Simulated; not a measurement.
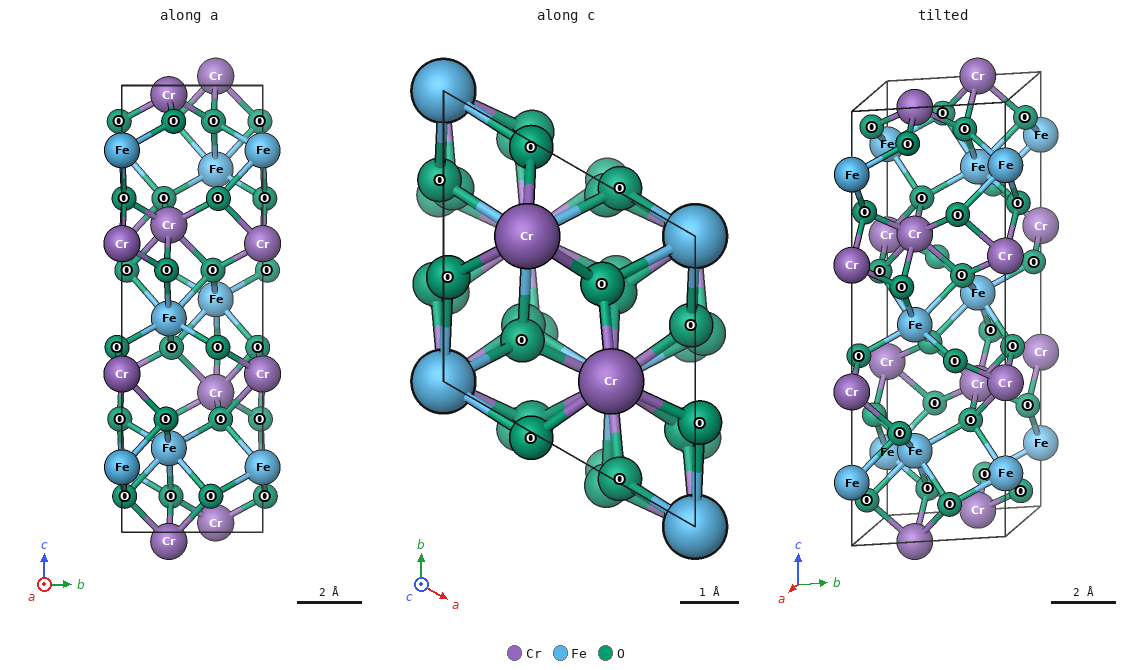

Ball-and-stick representation of a periodic structure, projected along the a axis, along the c axis and slightly off an axis. The parallelepiped is the conventional unit cell.

A stick is drawn for Cr–O up to 2.39 Å, Fe–O up to 2.56 Å (cut-off distances).

The composition is CrFeO3.

Q: What are the neighbours of Fe?

A: Six O in a distorted octahedral arrangement at about 2.0 to 2.2 Å. Some metal-metal contacts may not be counted.

Q: To which atoms is each O bonded?

A: Each O has two Cr and two Fe (about 1.9 to 2.1 Å to Cr, 2.0 to 2.2 Å to Fe).

Q: In how many dimensions do the bonds extend?

A: The bonds build a three-dimensional framework.

Its origin is a structure as deposited in the Crystallography Open Database. Earlier steps of the study may have refined or changed the cell and positions. It was set up as input for a calculation with the program.

Cost: the run behind this (10 atoms in its input) lasted 4.7 min of wall time on 2 threads of Arm Neoverse V2, with a peak memory of 0.76 GiB. The host was shared, and the program was a development build.
